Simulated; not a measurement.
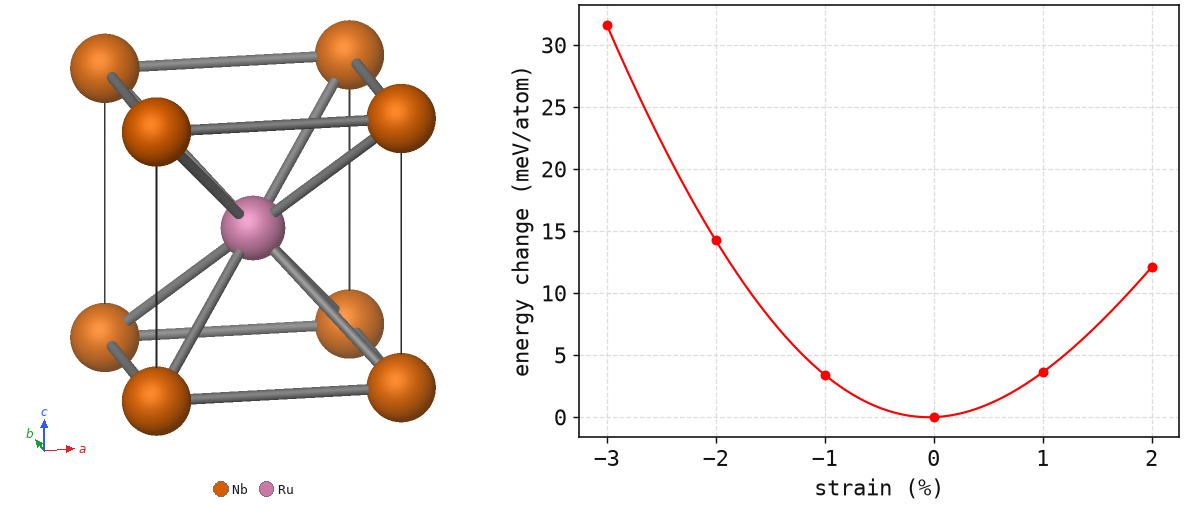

Calculation: energy, stress and cell of a relaxed crystal along a series of strains, atoms and what the cell freedom names relaxed within the symmetry; plane waves with PAW datasets, Γ-centred k mesh; energies extrapolated to zero smearing. Level: r2SCAN, no spin polarisation.

```
       setting                      value
   wave cutoff                     500 eV
        k mesh                   14×14×12
   occupations                   Gaussian
smearing width                     0.1 eV
   strain kind    biaxial in the ab plane
  cell freedom  length and tilt of c free
```

Cell as given: a = 3.048 Å, b = 3.048 Å, c = 3.397 Å, α = 90.00°, β = 90.00°, γ = 90.00°; 2 atoms.

Figure. Energy change against strain for NbRu, space group P4/mmm (No. 123). The cell is drawn beside the plot.

The energy rises on both sides of the starting structure, which is therefore the lowest of these points. The energy change is 31.64 meV/atom at strain −3 % and 12.08 meV/atom at 2 %; the lowest computed point is at strain 0 % (0.00 meV/atom). The solid is metallic at every point.

Wall times with 2 atoms in the input: r2SCAN single point, 31 s; r2SCAN cell relaxation (5 runs), 2.5 to 3.7 min each. They ran on one thread (processor not recorded). Each time covers all that its run computed. The program was a development build.
